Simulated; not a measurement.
Geometry relaxation, with input and output: Zn$_{8}$PS$_{7}$ (charge −1) (part 1 of 2)

System: Zn$_{8}$PS$_{7}$ (defect cell, 16 atoms in the cell, total charge −1).
Method: DFT PBE, scalar-relativistic, plane waves, PAW, no spin polarisation.

The structure derives from a Materials Project entry. It belongs to a series of runs on one base structure; here: P on a S site (d), charge -1, atoms relaxed at the host's cell. Figures and captions count atoms from 1; the log counts them from 0 in places.

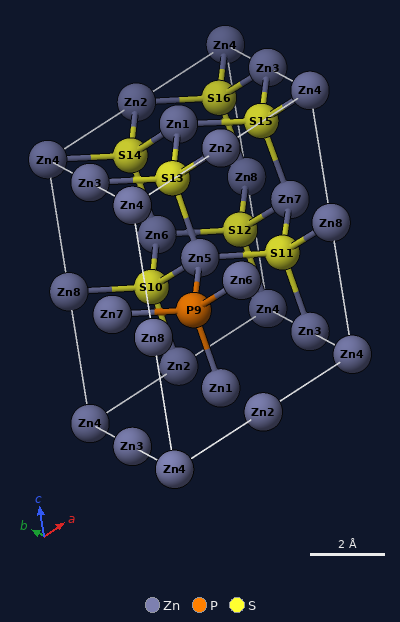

**Figure 1.** The structure as given in the input (ball-and-stick view of the cell of the calculation, seen slightly off an axis; atoms are numbered from 1 in the order of the input).

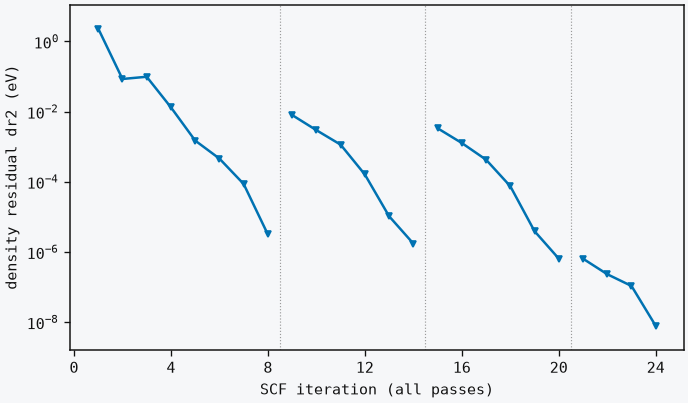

**Figure 2.** Convergence of the self-consistent field: density residual dr2 against the SCF iteration. The dotted lines part the SCF passes of the relaxation: geometry steps, rejected trials and re-solves on a re-selected basis. The passes take 8, 6, 6 and 4 iterations.

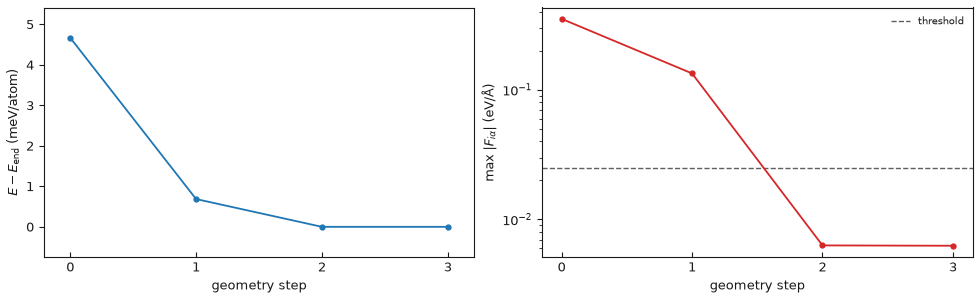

**Figure 3.** Progress of the relaxation, step by step (the first geometry is step 0 here and step 1 in the log).

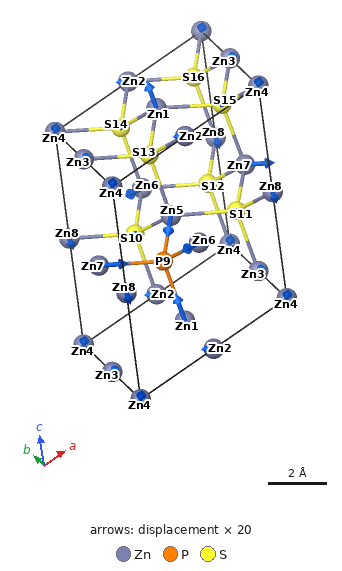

**Figure 4.** The starting structure with the displacements as blue arrows, magnified 20 times (ball-and-stick view of the cell of the calculation, seen slightly off an axis). The largest moves, 0.054 Å, are those of Zn1, Zn5, Zn6 and Zn7. By element the largest moves are Zn 0.054 Å, S 0.006 Å. P stays in place. The cell doesn't change. Among the contacts that change: Zn1–P9 2.325 → 2.271 Å, Zn1–S13 2.364 → 2.380 Å. Among the angles that change: Zn1–S14–Zn6 111.2° → 113.8°. The energy falls by 4.7 meV per atom in 3 geometry steps. The largest force component goes from 0.35 to 0.0063 eV/Å. (Atoms are counted from 1 in the order of the input.)

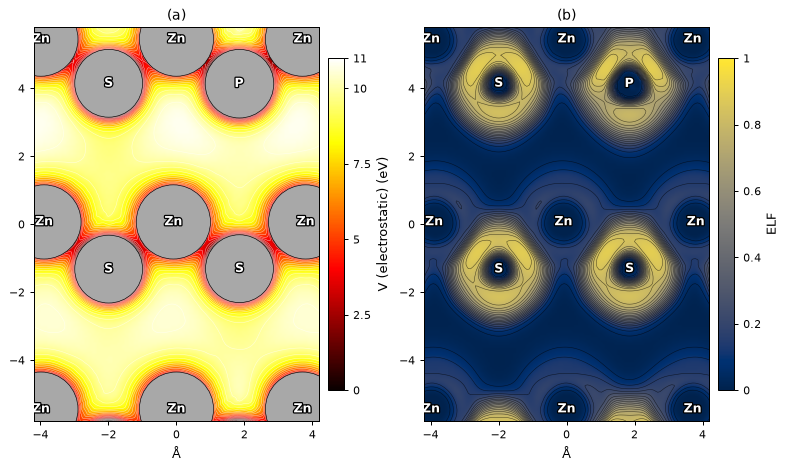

**Figure 5.** (a) electrostatic potential (local pseudopotential plus Hartree) felt by an electron; (b) ELF on the (11̄0) plane of the calculation cell. Grey discs, where drawn, cover atomic cores. Atoms in the plane: Zn, P and S. Zn–P (2.27 Å): the ELF is about 0.65 at the midpoint. Zn–S (2.38 Å): the ELF is about 0.55 at the midpoint. Outside the cores the potential energy rises away from the atoms and is highest about 2.1 Å from the nearest atoms; outside the discs it spans about 10 eV, and its zero is arbitrary. In a PAW calculation such maps are meaningful between the atoms, not at the nuclei.

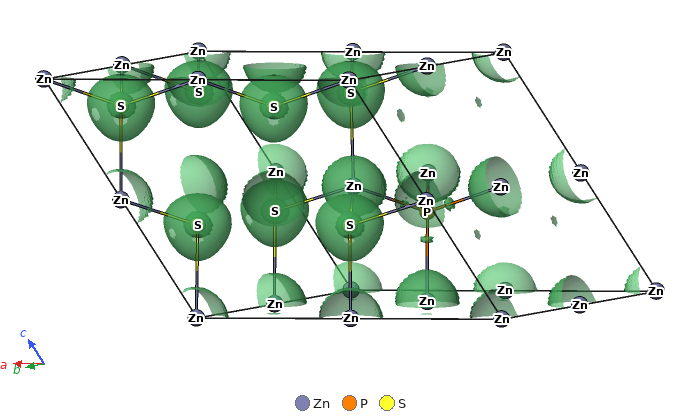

**Figure 6.** Isosurface of the valence electron density at 0.8 e/Å³ (green), seen at an oblique angle. Sticks mark near contacts. The outline is the calculation cell. At this value the density breaks into separate islands; it holds about 60 % of the electrons treated as valence. It is pinched off along the Zn–P (2.27 Å) and Zn–S (2.36 Å) contacts. On the grid the lowest density along these lines, outside the cores, is 0.57 e/Å³ (Zn–P, 2.27 Å) and 0.47 e/Å³ (Zn–S, 2.36 Å).

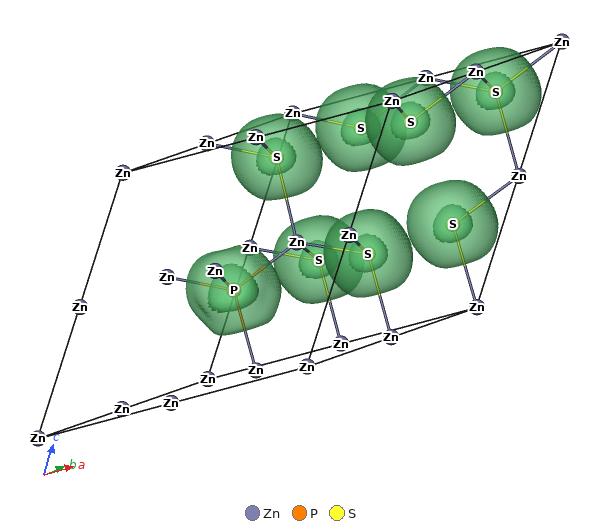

**Figure 7.** Isosurface of the ELF at 0.65 (green), seen at an oblique angle. Only the valence region is drawn (cores and ρ < 0.01 e/Å³ removed). Sticks mark near contacts. The outline is the calculation cell. Along the contacts the grid gives the following. Zn–P (2.27 Å): the ELF is about 0.65 at the midpoint. Zn–S (2.36 Å): the ELF is about 0.55 at the midpoint.

The input and output of the run follow.

**Input file**
```yaml
crystal:
  lattice:
    - [0.0, 5.4423087484, -5.4423087484]
    - [5.4423087484, 5.4423087484, 0.0]
    - [5.4423087484, 0.0, -5.4423087484]
  atoms:
    - { symbol: Zn, position: [0.4983226166, 0.4983226166, 0.0050321501] }
    - { symbol: Zn, position: [0.4994830831, 0.0001723056, 0.0001723056] }
    - { symbol: Zn, position: [1.0001723056, 0.4994830831, 0.0001723056] }
    - { symbol: Zn, position: [1.0001723056, 0.0001723056, 0.0001723056] }
    - { symbol: Zn, position: [0.4983226166, 0.4983226166, 0.4983226166] }
    - { symbol: Zn, position: [0.4983226166, 0.0050321501, 0.4983226166] }
    - { symbol: Zn, position: [1.0050321501, 0.4983226166, 0.4983226166] }
    - { symbol: Zn, position: [1.0001723056, 0.0001723056, 0.4994830831] }
    - { symbol: P, position: [0.375, 0.375, 0.375] }
    - { symbol: S, position: [0.375599533, 0.874400467, 0.375599533] }
    - { symbol: S, position: [0.874400467, 0.375599533, 0.375599533] }
    - { symbol: S, position: [0.874400467, 0.874400467, 0.375599533] }
    - { symbol: S, position: [0.375599533, 0.375599533, 0.874400467] }
    - { symbol: S, position: [0.375599533, 0.874400467, 0.874400467] }
    - { symbol: S, position: [0.874400467, 0.375599533, 0.874400467] }
    - { symbol: S, position: [0.875, 0.875, 0.875] }
  host:
    lattice:
      - [0.0, 2.7211543742, 2.7211543742]
      - [2.7211543742, 0.0, 2.7211543742]
      - [2.7211543742, 2.7211543742, 0.0]
    atoms:
      - { symbol: Zn, position: [0.0, 0.0, 0.0] }
      - { symbol: S, position: [0.25, 0.25, 0.25] }
total_charge: -1
basis:
  ecutwfc: 420
  xc_grid: 2
kpoints:
  mp_grid: { grid: [2, 2, 2], shift: [0.0, 0.0, 0.0] }
hamiltonian:
  xc: pbe
scf:
  occupations: { method: gaussian, width: 0.01 }
output:
  forces: true
  stress: false
  eigenvalues: true
  charged_corrections:
    defect_position: [0.375, 0.375, 0.375]
    epsilon: [[9.3732, 0.0, 0.0], [0.0, 9.3732, 0.0], [0.0, 0.0, 9.3732]]
  write_density: true
  write_potential: true
  elf: true
  volumetric_format: npy
relax:
  adjacent_minimum: "off"
  f_tol: 0.025
  max_steps: 45
```

Launch command:
```bash
dft run input.yaml --threads 4 --pin off --max-ram 10240MiB --backend cpu --events-out ev --progress --plain --runs-dir out
```

**Log**
```
Engine: dft, x86_64-unknown-linux-gnu
Pseudopotentials: kind: paw
Pseudopotential: Zn, paw, valence charge 12, recommended cutoff 420 eV (normal), Zn.paw
Pseudopotential: P, paw, valence charge 5, recommended cutoff 420 eV (normal), P.paw
Pseudopotential: S, paw, valence charge 6, recommended cutoff 420 eV (normal), S.paw
Functional definition: PBE
  parameter kappa = 0.804
  parameter beta = 0.06672455060314922
  exchange = pbe_x(kappa = kappa, mu = beta*pi^2/3)
  correlation = pbe_c(beta = beta)
Crystal: 16 atoms, lattice volume = 322.388 Å³
Basis set: ecut = 420 eV, 6231 PW (Γ), exchange–correlation on 108×108×108 points (8 copies of the dense FFT grid, shifted against one another)
Bands: 88, of which v1, the nominal top of the filled ones, is band 72 counted from 1 (71 counted from 0)
Symmetry: 24 space group operations
Space group: F-43m (ITA 216), of the structure as read, at distance tolerance 6.9e-5 Å
k-points: 3 of 8
Non-local potential: Zn, projectors of the file, l = 0: 2, l = 1: 2, l = 2: 3, l = 3: 1
Non-local potential: P, projectors of the file, l = 0: 2, l = 1: 2, l = 2: 2
Non-local potential: S, projectors of the file, l = 0: 2, l = 1: 2, l = 2: 2
PAW form: soft (Blöchl's): semilocal exchange-correlation on the pseudo side does not see the compensation charge
PAW one-centre angular grid: Zn, 590 points (default); XC on 64 Gauss nodes
PAW one-centre angular grid: P, 110 points (default); XC on 64 Gauss nodes
PAW one-centre angular grid: S, 110 points (default); XC on 64 Gauss nodes
Initial density: superposition of atomic densities (neutral atoms scaled as one to the charged cell's electrons: chi_scale 0, normalization atom), corrected by the library's trained network
Initial wavefunctions: pseudopotential atomic-orbital guess
Functional: x = pbe(κ = 0.804, μ = 0.2195149727645171), c = pbe(β = 0.06672455060314922)
SCF iter   1: F=—  HF=-33627.652924 eV  |F-HF|=—  |Δ(HF+E_count)|=         —  Δρ=3.17e-2  dr2=2.33e0  ethr=1.77e-3  ⟨swp⟩=7.7  Hψ=1250  notcnv=0  defer=7
preconditioner: auto → Resta (q_TF=auto, 2.385 Å⁻¹)  ε∞=7.2  [insulator: Δε(μ)=1.402 eV  Ē_g=9.991 eV  σ=0.010 eV  W_gap=1.00  n_scr=64 (ndim 8)  ℏωp=24.8 eV  f_vac=0.028  D(μ)=0.00/eV (n_scr^D=0)  ε∞_Penn≈7.2]
SCF iter   2: F=—  HF=-33627.002262 eV  |F-HF|=—  |Δ(HF+E_count)|=   6.51e-1  Δρ=4.48e-3  dr2=8.49e-2  ethr=1.61e-3  ⟨swp⟩=2.3  Hψ=522  notcnv=0  defer=25
SCF iter   3: F=—  HF=-33626.872921 eV  |F-HF|=—  |Δ(HF+E_count)|=   1.29e-1  Δρ=4.46e-3  dr2=9.82e-2  ethr=5.89e-5  ⟨swp⟩=3.3  Hψ=549  notcnv=0  defer=25
SCF iter   4: F=—  HF=-33626.849194 eV  |F-HF|=—  |Δ(HF+E_count)|=   2.37e-2  Δρ=1.15e-3  dr2=1.32e-2  ethr=5.89e-5  ⟨swp⟩=2.3  Hψ=458  notcnv=0  defer=25
SCF iter   5: F=—  HF=-33626.851709 eV  |F-HF|=—  |Δ(HF+E_count)|=   2.52e-3  Δρ=5.23e-4  dr2=1.49e-3  ethr=9.19e-6  ⟨swp⟩=3.3  Hψ=533  notcnv=0  defer=25
SCF iter   6: F=—  HF=-33626.851461 eV  |F-HF|=—  |Δ(HF+E_count)|=   2.49e-4  Δρ=3.52e-4  dr2=4.57e-4  ethr=1.04e-6  ⟨swp⟩=2.0  Hψ=459  notcnv=0  defer=25
SCF iter   7: F=—  HF=-33626.851307 eV  |F-HF|=—  |Δ(HF+E_count)|=   1.53e-4  Δρ=1.23e-4  dr2=8.64e-5  ethr=3.17e-7  ⟨swp⟩=2.0  Hψ=445  notcnv=0  defer=25
SCF iter   8: F=-33626.851323 eV  HF=-33626.851321 eV  |F-HF|=1.94e-6  |Δ(HF+E_count)|=   1.33e-5  Δρ=2.31e-5  dr2=3.14e-6  ethr=1.09e-8  ⟨swp⟩=20.0  Hψ=2803  notcnv=0
SCF 1 converged in 8 iterations: F = -33626.851323 eV  dr2 = 3.14e-6
  greatest PAW one-centre occupation: 0.984 electrons in one spin orbital (limit 2), on the Zn atom at site 7 (counted from 0), in its partial waves of l = 2
relax step   1: F+E_penalty+E_count = -33626.85132263 eV  Δ(F+E_penalty+E_count) = +0.000e0 eV  max|allowed force component| = 3.530e-1 eV/Å  Δτ_max = 0.0000 Å  (8 SCF iters, dr2 threshold 1.56e-5 eV, accepted)
Initial density: handed on by an earlier stage of this run
Initial wavefunctions: those handed on with the density
iter 1 solved again at ethr=5.68e-6 eV; its pass at ethr=3.10e-3 eV (dr2=8.18e-3 eV) is discarded
SCF iter   1: F=—  HF=-33626.917300 eV  |F-HF|=—  |Δ(HF+E_count)|=         —  Δρ=1.39e-3  dr2=7.96e-3  ethr=5.68e-6  ⟨swp⟩=3.0  Hψ=980  notcnv=0  defer=25
preconditioner: auto → Resta (q_TF=auto, 2.385 Å⁻¹)  ε∞=6.6  [insulator: Δε(μ)=1.280 eV  Ē_g=10.528 eV  σ=0.010 eV  W_gap=1.00  n_scr=64 (ndim 8)  ℏωp=24.8 eV  f_vac=0.024  D(μ)=0.00/eV (n_scr^D=0)  ε∞_Penn≈6.6]
SCF iter   2: F=—  HF=-33626.916036 eV  |F-HF|=—  |Δ(HF+E_count)|=   1.26e-3  Δρ=7.83e-4  dr2=2.95e-3  ethr=5.53e-6  ⟨swp⟩=2.7  Hψ=340  notcnv=0  defer=25
SCF iter   3: F=—  HF=-33626.915589 eV  |F-HF|=—  |Δ(HF+E_count)|=   4.47e-4  Δρ=5.78e-4  dr2=1.14e-3  ethr=2.05e-6  ⟨swp⟩=2.7  Hψ=461  notcnv=0  defer=25
SCF iter   4: F=—  HF=-33626.915070 eV  |F-HF|=—  |Δ(HF+E_count)|=   5.19e-4  Δρ=1.50e-4  dr2=1.61e-4  ethr=7.94e-7  ⟨swp⟩=2.0  Hψ=455  notcnv=0  defer=25
SCF iter   5: F=—  HF=-33626.915049 eV  |F-HF|=—  |Δ(HF+E_count)|=   2.16e-5  Δρ=5.35e-5  dr2=1.04e-5  ethr=1.12e-7  ⟨swp⟩=2.0  Hψ=418  notcnv=0  defer=25
SCF iter   6: F=-33626.915051 eV  HF=-33626.915053 eV  |F-HF|=2.07e-6  |Δ(HF+E_count)|=   4.37e-6  Δρ=2.85e-5  dr2=1.73e-6  ethr=5.41e-9  ⟨swp⟩=17.3  Hψ=2661  notcnv=0
SCF 2 converged in 6 iterations: F = -33626.915051 eV  dr2 = 1.73e-6
  greatest PAW one-centre occupation: 0.984 electrons in one spin orbital (limit 2), on the Zn atom at site 1 (counted from 0), in its partial waves of l = 2
relax step   2: F+E_penalty+E_count = -33626.91505094 eV  Δ(F+E_penalty+E_count) = -6.373e-2 eV  max|allowed force component| = 1.339e-1 eV/Å  Δτ_max = 0.0342 Å  (6 SCF iters, dr2 threshold 7.79e-6 eV, accepted)
SCF iter   1: F=—  HF=-33626.927012 eV  |F-HF|=—  |Δ(HF+E_count)|=         —  Δρ=8.51e-4  dr2=3.35e-3  ethr=2.04e-5  ⟨swp⟩=4.7  Hψ=651  notcnv=0  defer=25
preconditioner: auto → Resta (q_TF=auto, 2.385 Å⁻¹)  ε∞=6.6  [insulator: Δε(μ)=1.383 eV  Ē_g=10.534 eV  σ=0.010 eV  W_gap=1.00  n_scr=64 (ndim 8)  ℏωp=24.8 eV  f_vac=0.024  D(μ)=0.00/eV (n_scr^D=0)  ε∞_Penn≈6.6]
SCF iter   2: F=—  HF=-33626.926450 eV  |F-HF|=—  |Δ(HF+E_count)|=   5.63e-4  Δρ=4.83e-4  dr2=1.27e-3  ethr=2.33e-6  ⟨swp⟩=1.7  Hψ=329  notcnv=0  defer=25
SCF iter   3: F=—  HF=-33626.926234 eV  |F-HF|=—  |Δ(HF+E_count)|=   2.16e-4  Δρ=3.45e-4  dr2=4.25e-4  ethr=8.81e-7  ⟨swp⟩=2.0  Hψ=449  notcnv=0  defer=25
SCF iter   4: F=—  HF=-33626.926034 eV  |F-HF|=—  |Δ(HF+E_count)|=   2.00e-4  Δρ=1.03e-4  dr2=7.46e-5  ethr=2.95e-7  ⟨swp⟩=2.0  Hψ=447  notcnv=0  defer=25
SCF iter   5: F=—  HF=-33626.926023 eV  |F-HF|=—  |Δ(HF+E_count)|=   1.15e-5  Δρ=3.18e-5  dr2=3.90e-6  ethr=5.18e-8  ⟨swp⟩=2.3  Hψ=426  notcnv=0  defer=25
SCF iter   6: F=-33626.926024 eV  HF=-33626.926025 eV  |F-HF|=6.55e-7  |Δ(HF+E_count)|=   1.94e-6  Δρ=1.62e-5  dr2=6.44e-7  ethr=7.78e-10  ⟨swp⟩=17.3  Hψ=2588  notcnv=0
SCF 3 converged in 6 iterations: F = -33626.926024 eV  dr2 = 6.44e-7
  greatest PAW one-centre occupation: 0.984 electrons in one spin orbital (limit 2), on the Zn atom at site 3 (counted from 0), in its partial waves of l = 2
relax step   3: F+E_penalty+E_count = -33626.92602413 eV  Δ(F+E_penalty+E_count) = -1.097e-2 eV  max|allowed force component| = 6.306e-3 eV/Å  Δτ_max = 0.0198 Å  (6 SCF iters, dr2 threshold 1.12e-6 eV, accepted)
iter 1 solved again at ethr=4.45e-10 eV; its pass at ethr=3.10e-3 eV (dr2=6.41e-7 eV) is discarded
```

Time and hardware: the PBE relaxation behind this (16 atoms in its input) needed 15 s (wall time) on 4 threads of Intel Xeon at 2.5 GHz (Skylake/Cascade Lake), with a peak memory of 0.81 GiB. The machine was shared with other jobs. The program was a development build.
